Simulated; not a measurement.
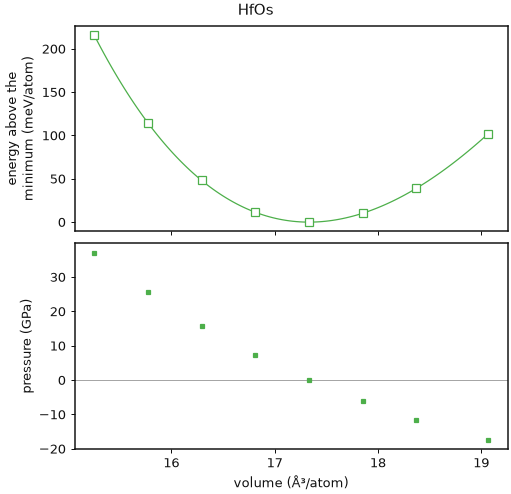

How it was computed, with an electronic-structure code: third-order Birch-Murnaghan fit to density functional energies at scaled volumes of the given relaxed cell, shape and atoms relaxed at each volume (as far as symmetry leaves them free); energies count from the fitted minimum; plane waves with PAW datasets, Γ-centred k mesh. Level: PBE, no spin polarisation.

```
       setting     value
   wave cutoff    420 eV
        k mesh  14×14×14
   occupations  Gaussian
smearing width    0.1 eV
```

Cell as given: a = 3.261 Å, b = 3.261 Å, c = 3.261 Å, α = 90.00°, β = 90.00°, γ = 90.00°; 2 atoms.

Figure. Energy above the minimum and pressure against volume for HfOs, space group Pm-3m (No. 221).

A third-order Birch–Murnaghan fit gives V0 = 17.33 Å³/atom, B0 = 222 GPa and B′ = 4.2. The energy above the minimum is 215.7 meV/atom at volume 15.253 Å³/atom and 101.9 meV/atom at 19.066 Å³/atom; the lowest computed point is at volume 17.333 Å³/atom (0.0 meV/atom), in a single well. The pressure falls from 37.09 GPa at volume 15.253 Å³/atom to −17.33 GPa at 19.066 Å³/atom, and changes sign near 17.33 Å³/atom. The solid is metallic at every point.

Wall times with 2 atoms in the input, where recorded: PBE single point (7 runs), 11 to 18 s each; PBE cell relaxation, 91 s. They ran on one thread of Intel Xeon at 2.5 GHz (Skylake/Cascade Lake). The times give a sense of scale, and aren't a controlled comparison. The hosts were shared, so the times are rough. The program was a development build.
